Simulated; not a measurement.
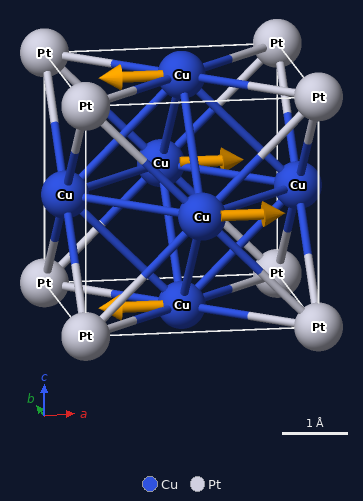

Phonons of crystalline Cu3Pt at 1.02 times its rest volume, space group Pm-3m (No. 221), at the zone centre. The optical levels lie at 139 (×3), 183 (×3), 236 (×3) cm⁻¹. One mode is drawn. Displacements are drawn as orange arrows; their common scale and sign are arbitrary. Style: ball-and-stick. Shown: the cell of the calculation, slightly off an axis.

Method: DFT LDA, scalar-relativistic, plane waves, PAW. Settings: plane-wave cutoff 420 eV; k-point mesh 12 × 12 × 12; occupations fermi dirac; smearing width 0.15 eV; no spin polarisation.

The frequencies depend somewhat on the k-mesh and the smearing.

> Which of these frequencies is the drawn mode's?

The level at 183 cm⁻¹. This is the T₂u mode (triply degenerate; one member of the set is drawn), optical level 2 of 3, counted from below, silent by symmetry (neither infrared- nor Raman-active). The Pt atoms stay at rest; atoms of one kind move against one another, with no net shift of their sublattice.

The LDA phonon run behind this took 7.5 min of wall time on one thread of Intel Xeon Platinum 8259CL (Skylake/Cascade Lake), with a peak memory of 2.2 GiB. The host was shared, and the program was a development build.
